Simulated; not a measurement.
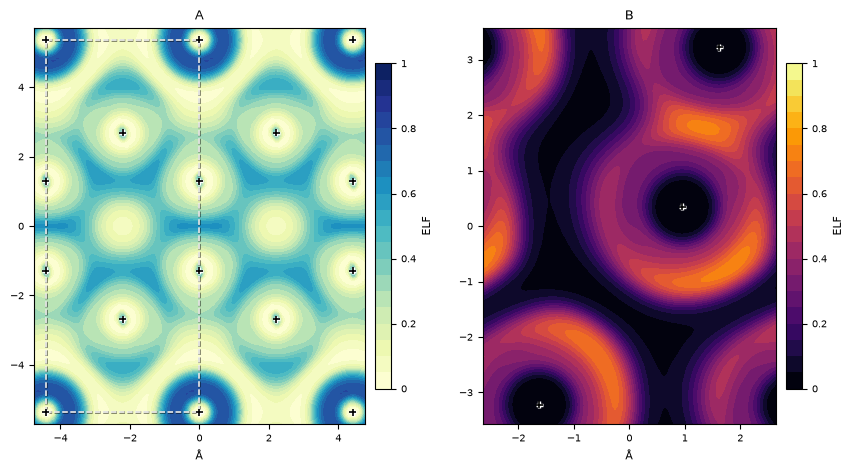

The electron localisation function of 2 systems, each on a plane through atoms (crosses mark nuclei in the plane).

These are results of Kohn-Sham DFT of a periodic cell, r2SCAN, built-in PAW, not measurements.

System 1: Sb, the (010) plane of the conventional cell. Space group P2₁/m; a cell that goes back to a database of computed crystals (as listed there, or changed since), not necessarily the ambient phase; not relaxed (largest force 0.6 eV/Å); computed pressure about −2 GPa in this cell.

```
Sb
1.0
     4.58728    0.00000    0.00000
     0.00000    4.47928    0.00000
    -1.33790    0.00000    6.44810
Sb
4
Direct
  0.33993 0.25000 0.68367
  0.93664 0.75000 0.76276
  0.06336 0.25000 0.23724
  0.66007 0.75000 0.31633
```

System 2: EuGa$_{4}$, the (100) plane of the conventional cell. Space group I4/mmm; not relaxed (largest force 0.4 eV/Å); computed pressure about −2 GPa in this cell; no Hubbard U on the f states and no spin–orbit coupling; spin-polarised.

```xyz
10
Lattice="4.4200 0.0000 0.0000 0.0000 4.4200 0.0000 0.0000 0.0000 10.7200" Properties=species:S:1:pos:R:3 pbc="T T T"
Eu    0.0000    0.0000    0.0000
Eu    2.2100    2.2100    5.3600
Ga    0.0000    0.0000    6.6464
Ga    2.2100    2.2100    1.2864
Ga    0.0000    0.0000    4.0736
Ga    2.2100    2.2100    9.4336
Ga    2.2100    0.0000    2.6800
Ga    0.0000    2.2100    8.0400
Ga    0.0000    2.2100    2.6800
Ga    2.2100    0.0000    8.0400
```

**Which map belongs to which system?**

Panel A is system 2, EuGa$_{4}$: the plane holds Eu and Ga. Ga–Ga (2.57 Å): the ELF peaks at about 0.60 between the atoms. Panel B is system 1, Sb: the plane holds Sb. Sb–Sb (2.96 Å): the ELF peaks at about 0.70 between the atoms.

Wall-clock times: r2SCAN single point (4 atoms), 28 s on 2 threads of Arm Neoverse V1; r2SCAN band structure (5 atoms), 2.1 min on 2 threads of Arm Neoverse V2. Launch command: `dft run input.yaml --threads 2 --pin off --max-ram 5632MiB --backend cpu --events-out ev --progress --plain --runs-dir out`. This isn't a like-for-like benchmark. The hosts were shared, and the program was a development build.
